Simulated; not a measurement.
System: wurtzite InP, space group P6_3mc, 4 atoms in the cell, volume scaled by a factor 0.96; a = 4.112 Å, c = 6.748 Å (hexagonal axes). Run without spin-orbit coupling: LDA, built-in PAW, 7×7×4 k mesh, 420 eV cutoff, Fermi-Dirac smearing of 0.05 eV. Run with it: LDA, built-in PAW, 7×7×4 k mesh, 420 eV cutoff, Fermi-Dirac smearing of 0.05 eV. Neither carries moments.

Without spin-orbit coupling the direct gap is 0.65 eV at Γ.

Question: What does spin-orbit coupling change near the gap?

Answer: Without it a twofold level lies 0.115 eV above a single one. The coupling mixes them into three pairs, the lower two 0.042 and 0.173 eV under the top one. The vertical gap goes from 0.65 to 0.62 eV at Γ.

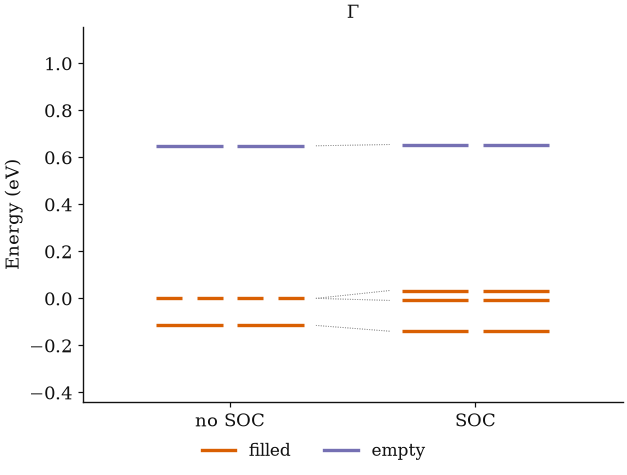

Levels at Γ, each bar one state with spin counted. Zero is the valence top without spin-orbit coupling, and the two sets are aligned on the mean of the six top valence states at Γ.

The PAW data sets were made with another functional. LDA, GGA and most meta-GGA functionals understate gaps. The usual form of InP is zincblende.

Wall time of the runs with 4 atoms in the input: LDA single point, 3.3 s on one thread of Intel Xeon at 2.3 GHz; LDA single point with spin-orbit coupling, 15 s on 2 threads of Arm Neoverse V1. The times give a sense of scale, and aren't a controlled comparison. The hosts were shared, so the times are rough. The program was a development build.
